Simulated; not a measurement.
System: P, space group R-3m (No. 166).

The given structure:
```cif
data_structure
_symmetry_space_group_name_H-M 'P 1'
_symmetry_Int_Tables_number 1
_cell_length_a 3.7102
_cell_length_b 3.7102
_cell_length_c 3.7102
_cell_angle_alpha 55.437
_cell_angle_beta 55.437
_cell_angle_gamma 55.437
_cell_volume 32.29
loop_
_atom_site_label
_atom_site_type_symbol
_atom_site_fract_x
_atom_site_fract_y
_atom_site_fract_z
_atom_site_occupancy
P1 P 0.77292 0.77292 0.77292 1
P2 P 0.22708 0.22708 0.22708 1
```

Calculation: plane-wave DFT, no spin polarisation; energies at scaled volumes of the given cell, shape and fractions fixed, counted from the fit's minimum, third-order Birch-Murnaghan fit. Level: PBEsol.

k mesh 9×9×9; occupations Fermi–Dirac; smearing width 0.05 eV; potentials built-in PAW; wave cutoff 420 eV; density cutoff 1680 eV.

Describe the result: the energy against volume. The volume takes the values 15.18, 15.50, 15.82, 16.14, 16.47, 16.79, 17.11 Å³/atom.

A third-order Birch–Murnaghan fit gives V0 = 15.83 Å³/atom, B0 = 93.7 GPa and B′ = 3.9. The energy is 8.54 meV/atom at volume 15.18 Å³/atom and 26.71 meV/atom at 17.11 Å³/atom; the lowest computed point is at volume 15.82 Å³/atom (0.00 meV/atom).

```json
{"volume (Å³/atom)": "15.18", "energy (meV/atom)": "8.54"}
{"volume (Å³/atom)": "15.50", "energy (meV/atom)": "2.09"}
{"volume (Å³/atom)": "15.82", "energy (meV/atom)": "0.00"}
{"volume (Å³/atom)": "16.14", "energy (meV/atom)": "1.80"}
{"volume (Å³/atom)": "16.47", "energy (meV/atom)": "6.99"}
{"volume (Å³/atom)": "16.79", "energy (meV/atom)": "15.35"}
{"volume (Å³/atom)": "17.11", "energy (meV/atom)": "26.71"}
```

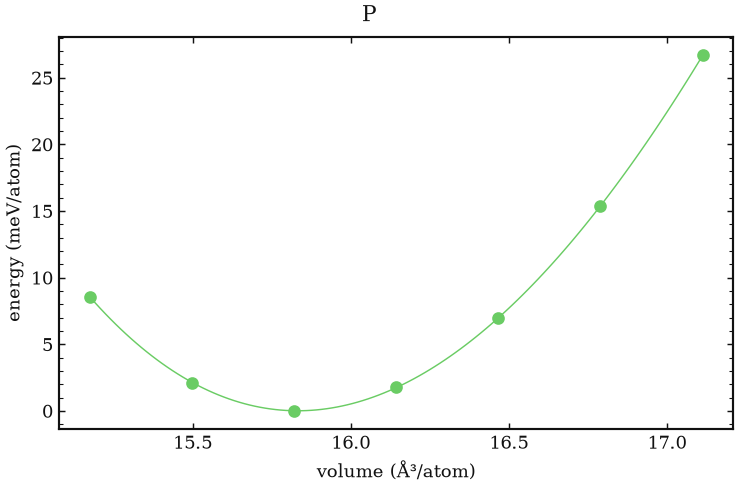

Limits of the calculation: the atomic fractions, and in a volume scan the shape, are frozen while scaling, which makes layered, chain and framework solids too stiff.

A run of the PBEsol equation of state behind this (2 atoms in its input) took 16 s of wall time on one thread of Intel Xeon at 2.3 GHz. The host was shared with other jobs. The program was a development build.
